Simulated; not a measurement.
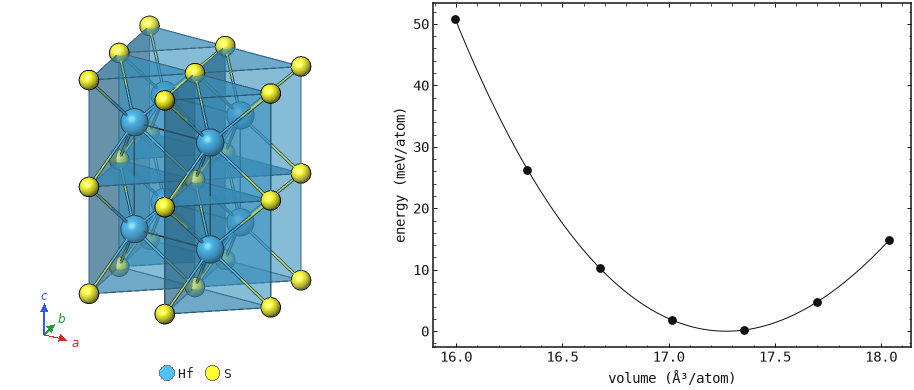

Plotted: energy against volume for HfS, space group P-6m2 (No. 187). The conventional cell is drawn beside the plot.

The given structure:
```cif
data_structure
_symmetry_space_group_name_H-M 'P 1'
_symmetry_Int_Tables_number 1
_cell_length_a 3.3852
_cell_length_b 3.3852
_cell_length_c 3.4292
_cell_angle_alpha 90.000
_cell_angle_beta 90.000
_cell_angle_gamma 120.000
_cell_volume 34.03
loop_
_atom_site_label
_atom_site_type_symbol
_atom_site_fract_x
_atom_site_fract_y
_atom_site_fract_z
_atom_site_occupancy
Hf1 Hf 0.00000 0.00000 0.00000 1
S1 S 0.66667 0.33333 0.50000 1
```

Method: all-electron LAPW DFT, no spin polarisation; energies at scaled volumes of the given cell, shape and fractions fixed, counted from the fit's minimum, third-order Birch-Murnaghan fit. Level: PBE.

- k mesh: 9×9×8
- occupations: Fermi–Dirac
- smearing width: 0.05 eV
- potentials: all electron LAPW, scalar relativistic
- program settings: basis error eV/atom 0.0005

From this curve and the settings, what does the calculation give for the pressure at the same points?

The pressure falls from 13.67 GPa at volume 16.00 Å³/atom to −5.96 GPa at 18.04 Å³/atom, and changes sign near 17.27 Å³/atom.

```
volume (Å³/atom)  pressure (GPa)
           16.00           13.67
           16.34            9.48
           16.68            5.71
           17.02            2.31
           17.36           -0.74
           17.70           -3.49
           18.04           -5.96
```

Keep in mind: shape and atomic fractions are frozen while scaling, which makes layered, chain and framework solids too stiff.

The PBE equation of state behind this (2 atoms in its input) took 3 min of wall time on one thread of Arm Neoverse V2. The host was shared with other jobs. The program was a development build.
